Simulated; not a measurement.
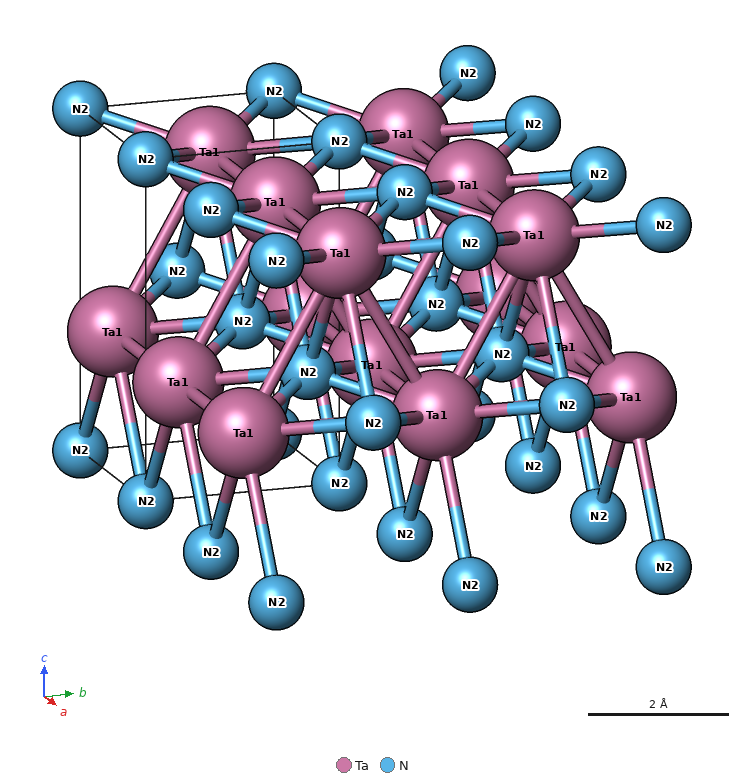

Figure 1. The input geometry of run A (ball-and-stick view of the cell 2 times as large as that of the calculation, set on its symmetry axes, repeated 3 × 2 × 1, seen slightly off an axis; atoms are numbered from 1 in the order of the input). An atom can appear more than once, as a periodic image. Near neighbours in the periodic cell (some may lie outside the picture): Ta has 6 N at 2.10 to 2.59 Å and 8 Ta at 2.88 to 2.94 Å; N has 6 Ta at 2.10 to 2.59 Å.

## TaN: one change and its effect

System: TaN (2 atoms in the cell).
Method of run A: DFT PBEsol, scalar-relativistic, plane waves, PAW, no spin polarisation.

The structure derives from an entry of the Crystallography Open Database. Text and figures count atoms from 1; the logs count them from 0 in places.

### The input, run A
```yaml
crystal:
  lattice:
    - [2.9379988584, 0.0, 0.0]
    - [-1.4689994292, 2.5443816477, 0.0]
    - [0.0, 0.0, 2.883]
  atoms:
    - { symbol: Ta, position: [0.4217634634, 0.8435269268, 0.5] }
    - { symbol: "N", position: [0.0, 0.0, 0.0] }
basis:
  ecutwfc: 420
kpoints:
  mp_grid: { grid: [18, 18, 16] }
hamiltonian:
  xc: pbesol
scf:
  occupations: { method: gaussian, width: 0.15 }
output:
  forces: true
  stress: true
  eigenvalues: true
```

Launched with:
```bash
dft run input.yaml --threads 1 --pin off --max-ram 2560MiB --backend cpu --events-out ev --progress --plain --runs-dir out
```

Hardware: 1 thread of Intel Xeon @ 2.50GHz (Skylake/Cascade Lake), 32 GiB of memory available, shared host.

### Output, shortened to warnings, some set-up lines, iterations and results (run A)
```
Basis set: ecut = 420 eV, 405 PW (Γ), exchange–correlation on 40×40×40 points (8 copies of the dense FFT grid, shifted against one another)
Symmetry: 4 space group operations
k-points: 819 of 5184 (time reversal used)
Initial density: superposition of atomic densities (neutral atoms: chi_scale 0, normalization atom), corrected by the library's trained network
[...]
SCF iter   1: F=—  HF=-10186.672874 eV  |F-HF|=—  |Δ(HF+E_count)|=         —  Δρ=1.66e-2  dr2=5.14e-2  ethr=1.77e-3  ⟨swp⟩=5.3  Hψ=53500  notcnv=0
SCF iter   2: F=—  HF=-10186.666564 eV  |F-HF|=—  |Δ(HF+E_count)|=   6.31e-3  Δρ=9.89e-3  dr2=2.08e-2  ethr=2.86e-4  ⟨swp⟩=1.0  Hψ=17199  notcnv=0
SCF iter   3: F=—  HF=-10186.662058 eV  |F-HF|=—  |Δ(HF+E_count)|=   4.51e-3  Δρ=8.82e-4  dr2=9.73e-5  ethr=1.16e-4  ⟨swp⟩=2.1  Hψ=13266  notcnv=0
SCF iter   4: F=—  HF=-10186.662030 eV  |F-HF|=—  |Δ(HF+E_count)|=   2.81e-5  Δρ=1.79e-4  dr2=4.51e-6  ethr=5.40e-7  ⟨swp⟩=2.1  Hψ=17312  notcnv=0
SCF iter   5: F=-10186.662029 eV  HF=-10186.662029 eV  |F-HF|=2.43e-8  |Δ(HF+E_count)|=   9.26e-7  Δρ=2.03e-5  dr2=4.65e-8  ethr=2.51e-8  ⟨swp⟩=2.6  Hψ=16088  notcnv=0
SCF iter   6: F=-10186.662029 eV  HF=-10186.662029 eV  |F-HF|=4.02e-10  |Δ(HF+E_count)|=   9.33e-9  Δρ=4.61e-6  dr2=1.97e-9  ethr=2.59e-10  ⟨swp⟩=3.0  Hψ=41269  notcnv=0
SCF 1 converged in 6 iterations: F = -10186.662029 eV  dr2 = 1.97e-9
SCF converged after 6 iterations
Free energy (F): -10186.662029 eV
Harris-Foulkes:  -10186.662029 eV  (|F-HF|=4.02e-10)
Internal energy: -10186.657684 eV  (E = F + TS)
E sigma→0 (E₀):  -10186.659856 eV
Entropy (-TS):   -0.004345 eV (-2.173 meV/atom)
Fermi energy:    20.360933 eV
--- Per-component energies (eV) ---
  E_band       = -54.029791
  E_kinetic    = 501.671387
  E_local      = -623.153642  (includes V_loc(G=0)·N_el)
  E_nonlocal   = 63.735479
  E_hartree    = 210.720319
  E_xc         = -278.400322
  E_vxc        = -282.298844  (∫ρ·V_xc dr)
  E_paw        = -8395.812953  (= ΣΔE_a)
  E_vpaw       = -135.424829  (= ΣTr[D̂ρ^β])
  E_aug_tail   = 0.000258  (compensation charges beyond the density's cutoff)
  E_ewald      = -1665.659956
  E_core_change = 0.241745  (= ΣΔE_core)
  E_smearing   = -0.004345  (= −TS)
  E_closure    = 0.000000  (closes the sum)
  Σ components = -10186.662029   (vs F -10186.662029, Δ=0.00e0)
--- Forces (eV/Å), atoms counted from 1 ---
  atom   1  Ta     0.00000000    -3.35874264     0.00000000
  atom   2  N      0.00000000     3.35877867     0.00000000
  max |Σ_I F_I| component: 3.60e-5 eV/Å
--- Stress (GPa, compression-positive) ---
       12.048013       0.000000       0.000000
        0.000000       6.895906       0.000000
        0.000000       0.000000      24.036730
  P = ⅓ Tr σ = 14.3269 GPa (143.269 kbar)
```

Run B used a changed input.

### The two runs side by side

| quantity | run A | run B |
| --- | --- | --- |
| outcome | converged | converged |
| free energy per atom (eV) | −5093.3310 | −5093.6445 |
| energy per atom, smearing taken to zero (eV) | −5093.3299 | −5093.6442 |
| gap on the mesh (eV) | 0.00 | 0.00 |
| pressure (GPa) | 14.33 | 2.94 |
| largest force (eV/Å) | 3.359 | 3.221 |
| SCF iterations | 6 | 6 |
| irreducible k-points | 819 | 819 |
| plane waves at Γ | 405 | 405 |
| wall time (shared host) | 24 s | 19 s |

Which change of the input explains these differences?

The change (lines with − go, lines with + come):
```diff
-    - { symbol: Ta, position: [0.4217634634, 0.8435269268, 0.5] }
+    - { symbol: Ta, position: [0.2891182683, 0.5782365366, 0.5] }
```

With the same functional and potentials, run B lies 313.4 meV per atom lower. The pressure goes from 14.33 to 2.94 GPa. The largest force goes from 3.359 to 3.221 eV/Å. The number of SCF iterations is the same.

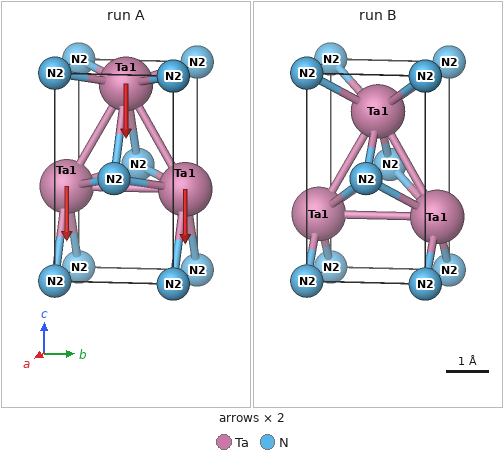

Figure 2. The two input geometries at one scale (ball-and-stick view of the cell 2 times as large as that of the calculation, set on its symmetry axes, seen slightly off an axis). The red arrows on the first give the shifts of the atoms relative to the cell, magnified 2 times. Ta1 moves most: 0.68 Å. N stays in place. The cell stays as it was. Among the contacts that change: Ta1–N2 2.585 → 2.060 Å.

### Output, shortened to warnings, some set-up lines, iterations and results (run B)
```
Basis set: ecut = 420 eV, 405 PW (Γ), exchange–correlation on 40×40×40 points (8 copies of the dense FFT grid, shifted against one another)
Symmetry: 4 space group operations
k-points: 819 of 5184 (time reversal used)
Initial density: superposition of atomic densities (neutral atoms: chi_scale 0, normalization atom), corrected by the library's trained network
[...]
SCF iter   1: F=—  HF=-10187.300759 eV  |F-HF|=—  |Δ(HF+E_count)|=         —  Δρ=1.72e-2  dr2=5.76e-2  ethr=1.77e-3  ⟨swp⟩=5.2  Hψ=52440  notcnv=0
SCF iter   2: F=—  HF=-10187.294152 eV  |F-HF|=—  |Δ(HF+E_count)|=   6.61e-3  Δρ=1.03e-2  dr2=2.38e-2  ethr=3.20e-4  ⟨swp⟩=1.0  Hψ=17199  notcnv=0
SCF iter   3: F=—  HF=-10187.288972 eV  |F-HF|=—  |Δ(HF+E_count)|=   5.18e-3  Δρ=1.01e-3  dr2=1.33e-4  ethr=1.32e-4  ⟨swp⟩=2.1  Hψ=13202  notcnv=0
SCF iter   4: F=—  HF=-10187.288909 eV  |F-HF|=—  |Δ(HF+E_count)|=   6.24e-5  Δρ=2.05e-4  dr2=6.77e-6  ethr=7.36e-7  ⟨swp⟩=2.2  Hψ=17473  notcnv=0
SCF iter   5: F=—  HF=-10187.288924 eV  |F-HF|=—  |Δ(HF+E_count)|=   1.47e-5  Δρ=2.69e-5  dr2=1.05e-7  ethr=3.76e-8  ⟨swp⟩=2.9  Hψ=17150  notcnv=0
SCF iter   6: F=-10187.288924 eV  HF=-10187.288924 eV  |F-HF|=1.82e-9  |Δ(HF+E_count)|=   2.98e-8  Δρ=6.07e-6  dr2=4.50e-9  ethr=5.56e-10  ⟨swp⟩=5.9  Hψ=49146  notcnv=0
SCF 1 converged in 6 iterations: F = -10187.288924 eV  dr2 = 4.50e-9
SCF converged after 6 iterations
Free energy (F): -10187.288924 eV
Harris-Foulkes:  -10187.288924 eV  (|F-HF|=1.82e-9)
Internal energy: -10187.288048 eV  (E = F + TS)
E sigma→0 (E₀):  -10187.288486 eV
Entropy (-TS):   -0.000876 eV (-0.438 meV/atom)
Fermi energy:    20.085440 eV
--- Per-component energies (eV) ---
  E_band       = -54.511040
  E_kinetic    = 500.072281
  E_local      = -613.287244  (includes V_loc(G=0)·N_el)
  E_nonlocal   = 63.025237
  E_hartree    = 206.406652
  E_xc         = -278.111083
  E_vxc        = -281.929009  (∫ρ·V_xc dr)
  E_paw        = -8395.579441  (= ΣΔE_a)
  E_vpaw       = -135.205253  (= ΣTr[D̂ρ^β])
  E_aug_tail   = 0.000243  (compensation charges beyond the density's cutoff)
  E_ewald      = -1670.056439
  E_core_change = 0.241745  (= ΣΔE_core)
  E_smearing   = -0.000876  (= −TS)
  E_closure    = 0.000000  (closes the sum)
  Σ components = -10187.288924   (vs F -10187.288924, Δ=0.00e0)
--- Forces (eV/Å), atoms counted from 1 ---
  atom   1  Ta     0.00000000     3.22143157     0.00000000
  atom   2  N      0.00000000    -3.22144615     0.00000000
  max |Σ_I F_I| component: 1.46e-5 eV/Å
--- Stress (GPa, compression-positive) ---
       -4.324319       0.000000       0.000000
        0.000000       5.885087       0.000000
        0.000000       0.000000       7.270864
  P = ⅓ Tr σ = 2.9439 GPa (29.439 kbar)
```

For both runs: Spin–orbit coupling is left out, which matters for Ta.
